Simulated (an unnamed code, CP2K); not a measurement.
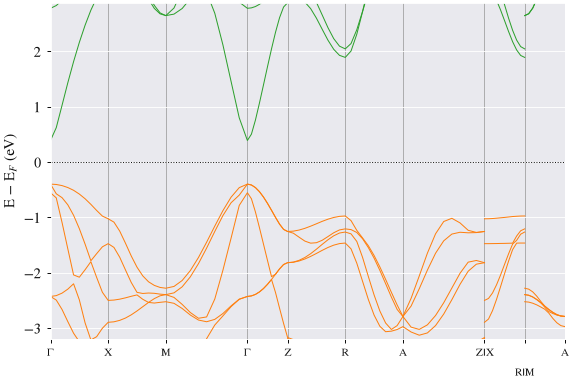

Band structure. Energies are counted from the Fermi level.

Question: Which of these calculations gave it?
A. Ge, space group Cmmm, 1 atom in the primitive cell (a = 2.95 Å, b = 2.95 Å, c = 2.70 Å, α = 90.00°, β = 90.00°, γ = 123.51°); BLYP
B. ZnCdSe₂ (ordered alloy on zincblende lattice), space group P-4m2 (No. 115), 4 atoms in the cell, relaxed with r2SCAN (a = 4.151 Å, c = 5.955 Å (tetragonal axes)); PBE
C. wurtzite ZnO, space group P6_3mc, 4 atoms in the cell (a = 3.249 Å, c = 5.206 Å (hexagonal axes)); PBE

Answer: B. The material is gapped. The gap along this path is 0.79 eV and direct: both edges lie at Γ. Two bands meet at the valence-band top at Γ: it is doubly degenerate (spin aside). The next level lies only 0.16 eV lower. The direct gaps are 2.86 eV at R, 0.79 eV at Γ and 4.92 eV at M. A primitive tetragonal lattice: the path Γ–X–M–Γ–Z–R–A–Z|X–R|M–A runs through the special points of its Brillouin zone.

Computed with the unnamed code: PBE, unnamed-code PAW set, no spin polarisation, no spin-orbit coupling, 6×6×4 k mesh, 420 eV cutoff, Fermi-Dirac smearing of 0.02 eV.

Spin-orbit coupling is left out, which matters for Se. LDA, GGA and most meta-GGA functionals understate gaps. The cell was built by a generator and needn't be a form met in nature.

Wall-clock times: BLYP band structure in the unnamed code, 2.2 s on 2 threads of Arm Neoverse V2; PBE band structure in the unnamed code (4 atoms), 23 s on 2 threads (processor not recorded). Each time covers all that its run computed. Some hosts were shared, so the times are rough. The unnamed code was a development build.
